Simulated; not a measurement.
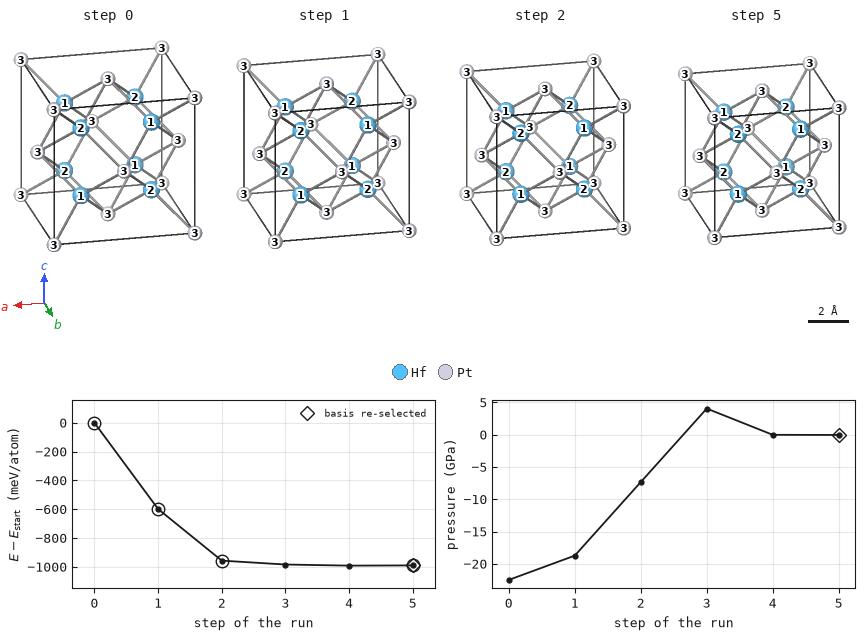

Frames of a relaxation of solid Hf₂Pt (a generated structure, set up in Fm-3m) (coarse preliminary run), marked on the history of the run. A ball-and-stick model of the conventional cell (4 times the calculation's cell), seen from a free direction. Lengths and directions refer to the drawn axes.

Case: Sn → Hf on all its sites, cell and atoms relaxed.

Method: DFT PBE, scalar-relativistic, plane waves, PAW. Set-up: plane-wave cutoff 420 eV; k-point mesh 6 × 6 × 6; occupations gaussian; smearing width 0.1 eV; no spin polarisation; cell and atoms relaxed; force threshold 0.05 eV/Å; at most 60 steps.

**Describe the path.**

The atoms keep their places relative to the cell (all moves are under 0.005 Å). The drawn cell changes as follows: a = b = c 7.315 → 6.468 Å (−11.6 %); the volume changes by −30.8 %. Among the contacts that change: Hf1–Hf2 3.657 → 3.234 Å, Hf1–Pt3 3.167 → 2.801 Å. The space group stays Fm-3m (No. 225). Over 4 accepted moves (5 points after the start) the energy falls by 990 meV per atom. All forces vanish by symmetry, so only the cell relaxes. The pressure goes from −22.48 to −0.03 GPa. The SCF was repeated once at an unchanged geometry on a basis and grid sized afresh for the cell, which shifted the energy by 1.6 meV per atom at most. From step 0 to 1: volume −13.9 %, energy −599 meV per atom. From step 1 to 2: volume −14.6 %, energy −358 meV per atom. From step 2 to 5: volume −5.9 %, energy −33.1 meV per atom.

Time and hardware: the PBE cell relaxation behind this (3 atoms in its input) took 17 s (wall time) on one thread (processor not recorded). Command: `dft run input.yaml --threads 1 --pin off --max-ram 1331MiB --backend cpu --events-out ev --progress --plain --runs-dir out`. The program was a development build.
